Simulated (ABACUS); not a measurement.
# Energy of K along an even scaling of the cell

System: K (Im-3m, 1 atom in the cell).
Method: Kohn-Sham DFT of a periodic cell, PBE, PseudoDojo NC SR 0.4.1 PBE standard, no spin polarisation (ABACUS 3.10.1).

The 7 runs differ only in the geometry, by an even scaling of the cell at fixed fractional positions. The structure derives from a Materials Project entry.

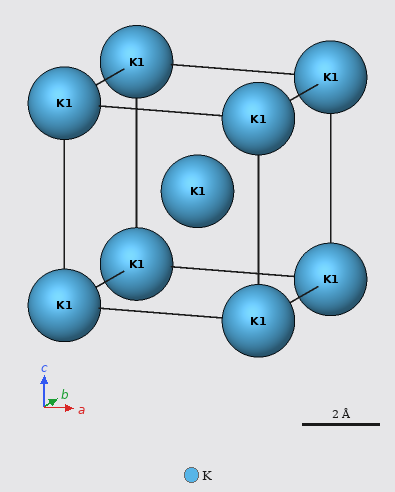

Figure 1. The structure of run 4 (spheres-only view of the cell 2 times as large as that of the calculation, set on its symmetry axes, seen slightly off an axis; atoms are numbered from 1 in the order of the input).

**The input of run 4**
```
INPUT_PARAMETERS
suffix              K
calculation         scf
basis_type          lcao
pseudo_dir          ./
orbital_dir         ./
symmetry            1
dft_functional      pbe
ecutwfc             100
pseudo_rcut         10
nspin               1
nbands              9
ks_solver           genelpa
smearing_method     fd
smearing_sigma      0.00367493
scf_thr             1e-07
scf_nmax            100
mixing_type         broyden
mixing_beta         0.7
cal_force           1
cal_stress          1
out_mul             1
```

**File STRU of run 4**
```
ATOMIC_SPECIES
K 39.0983 K.upf

NUMERICAL_ORBITAL
K_confined-atom_10au_3s2p1d.orb

LATTICE_CONSTANT
1.8897261246

LATTICE_VECTORS
-2.6975585167 2.6975585167 2.6975585167
2.6975585167 -2.6975585167 2.6975585167
2.6975585167 2.6975585167 -2.6975585167

ATOMIC_POSITIONS
Direct

K
0.0
1
0.0000000000 0.0000000000 0.0000000000 1 1 1
```

**File KPT of run 4**
```
K_POINTS
0
Gamma
7 7 7 0 0 0
```

Command:
```bash
OMP_NUM_THREADS=1 mpirun -np 4 abacus > log
```

Lattice vectors (Å) and fractional positions of run 4:
```
  -2.697559    2.697559    2.697559
   2.697559   -2.697559    2.697559
   2.697559    2.697559   -2.697559
K   0.000000  0.000000  0.000000
```

Run 2 differs from it as follows:
```diff
--2.6975585167 2.6975585167 2.6975585167
-2.6975585167 -2.6975585167 2.6975585167
-2.6975585167 2.6975585167 -2.6975585167
+-2.6611005540 2.6611005540 2.6611005540
+2.6611005540 -2.6611005540 2.6611005540
+2.6611005540 2.6611005540 -2.6611005540
```

**Results, with one run withheld**

| run | volume per atom (Å³) | free energy per atom, from the lowest run given (meV) | pressure (GPa) |
| --- | --- | --- | --- |
| 1 | 73.807 | 0.00 | −0.35 |
| 2 | 75.378 | ? | ? |
| 3 | 76.948 | 8.41 | −0.50 |
| 4 | 78.519 | 13.67 | −0.57 |
| 5 | 80.089 | 19.51 | −0.62 |
| 6 | 81.659 | 25.83 | −0.67 |
| 7 | 83.230 | 32.62 | −0.72 |

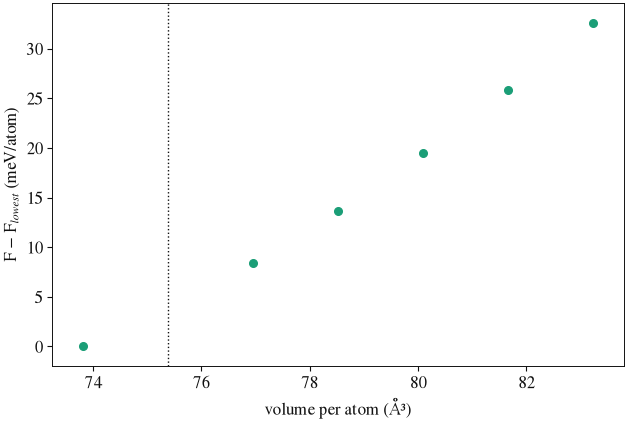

Figure 2. Free energy per atom of the runs given; the dotted line marks run 2.

What should run 2 give?

A cubic polynomial in V^(−2/3) (the Birch–Murnaghan form), fitted to the 6 runs given, misses them by at most 0.01 meV per atom. With x = V^(−2/3) − 0.05434 Å⁻², it reads F = 15.195 − 7926.2 x + 7.1922e+05 x² + 6.117e+06 x³ (meV per atom). At run 2 it gives 3.83 meV per atom, and the run itself gives 3.84. The slope of the fit gives a pressure −dF/dV of −0.43 GPa there, and the run prints −0.43 GPa. The fit has no minimum inside this range.

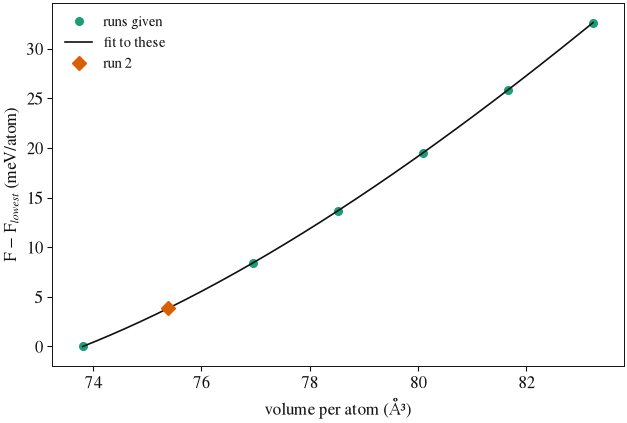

Figure 3. The fit and the withheld run.

**Some lines of the output (run 2)**
```
[...]
                             Volume (A^3) = 75.3778
 E_Fermi        0.1428660432         1.9437922388
 E_Fermi        0.1404287742         1.9106314919
 E_Fermi        0.1395690860         1.8989348339
 E_Fermi        0.1385784053         1.8854559319
 E_Fermi        0.1385849616         1.8855451346
 E_Fermi        0.1385841950         1.8855347051
 E_Fermi        0.1385846665         1.8855411201
 E_KS(sigma->0) -60.1044702794       -817.7632710713
 E_Fermi        0.1385847065         1.8855416637
 final etot is -817.76608392 eV
 EFERMI = 1.8855416637 eV
 TOTAL-PRESSURE: -4.316170 KBAR
 !FINAL_ETOT_IS -817.7660839151193386 eV
```

Notes: Points of doubt noted for this run: home made orbitals.

Wall-clock times: PBE equation of state (6 runs), 3 to 3.5 s each; PBE single point, 3.6 s. They ran on 4 MPI ranks of Intel Xeon at 2.8 GHz (Skylake/Cascade Lake). The times give a sense of scale, and aren't a controlled comparison. The hosts were shared, so the times are rough.
